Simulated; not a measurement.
# CdTe: what the fields show

```xyz
6
Lattice="-2.2723 3.9820 0.0169 4.6247 0.0462 0.0462 -0.1050 -0.1050 -10.5000" Properties=species:S:1:pos:R:3 pbc="T T T"
Cd   -1.1567    1.9306   -3.4916
Cd    1.1912    2.0398    0.0320
Cd    2.2129   -0.0472   -6.9772
Te   -1.2171    1.8920   -8.7415
Te    1.1305    1.9732   -5.2182
Te    2.2815    0.0055   -1.7270
```

Space group P1; a structure from a database of computed crystals, not necessarily the ambient phase; changed on purpose from its base cell (equal xy, yz and zx shear strains of +2 %, PAW files); computed pressure about −3 GPa in this cell.

Theory: DFT, PBEsol, PAW with the program's default frozen-core files, scalar-relativistic.

Core electrons are frozen (PAW), and the valence fields are smoothed inside the atomic spheres.

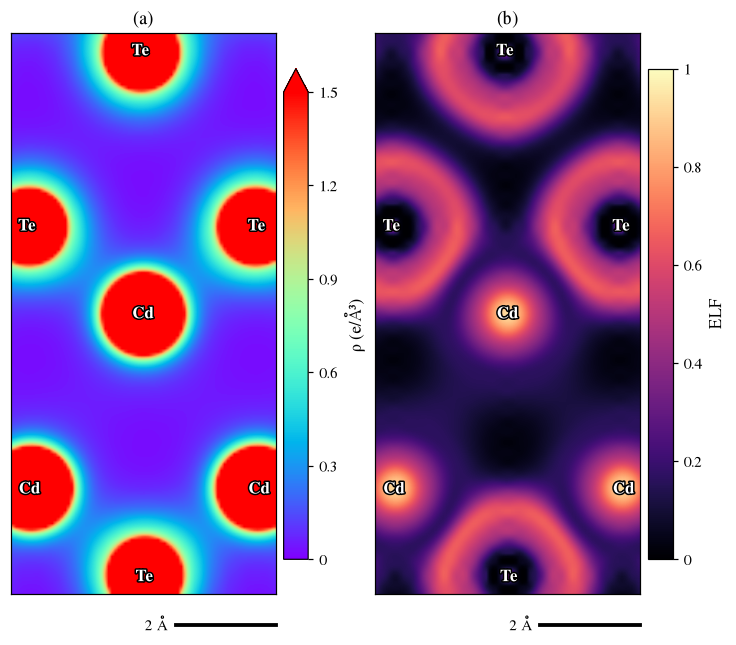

Figure 1. (a) valence charge density (pseudo); (b) electron localisation function on the (010) plane of the conventional cell.

Interpret the plot.

Answer.
- Atoms in the plane: Cd and Te.
- Cd–Te (2.87 Å): the density is about 0.32 e/Å³ at the midpoint; the ELF is about 0.50 at the midpoint and 0.15 at its lowest between the atoms.
- Cd–Te (2.90 Å): the density is about 0.3 e/Å³ at the midpoint; the ELF peaks at about 0.65 in the valence shell of Te, 1.2 Å from its nucleus, and drops to about 0.15 between the two atoms.
- Between the atoms the lowest density in this plane is 0.03 e/Å³.
- The features right at Cd lie inside the PAW spheres, where the map follows smoothed inner orbitals and isn't to be read closely.

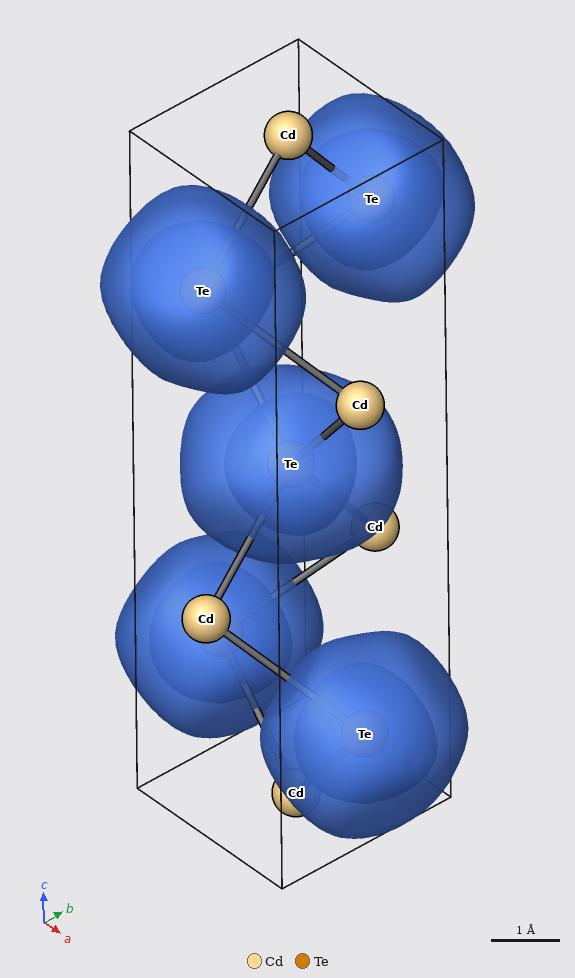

Figure 2. Isosurface of the ELF at 0.55 (blue), seen at an oblique angle. Only the valence region is drawn (cores and ρ < 0.01 e/Å³ removed). Sticks mark near contacts.

Describe the localisation domains.

Answer. The ELF exceeds this value in three regions wrapped around Te (the valence shell of each), counted in one cell of 6 atoms. Any copies at cell faces, edges or corners count once. Profiles from the grid: Cd–Te (2.92 Å): the ELF peaks at about 0.65 in the valence shell of Te, 1.2 Å from its nucleus, and drops to about 0.15 between the two atoms.

A run of the calculation behind this (6 atoms in its input) needed 98 s of wall time on 2 threads of Arm Neoverse V2, with a peak memory of 1.4 GiB. Launch command: `dft run input.yaml --threads 2 --pin off --max-ram 8192MiB --backend cpu --events-out ev --progress --plain --runs-dir out`. The host was shared, and the program was a development build.
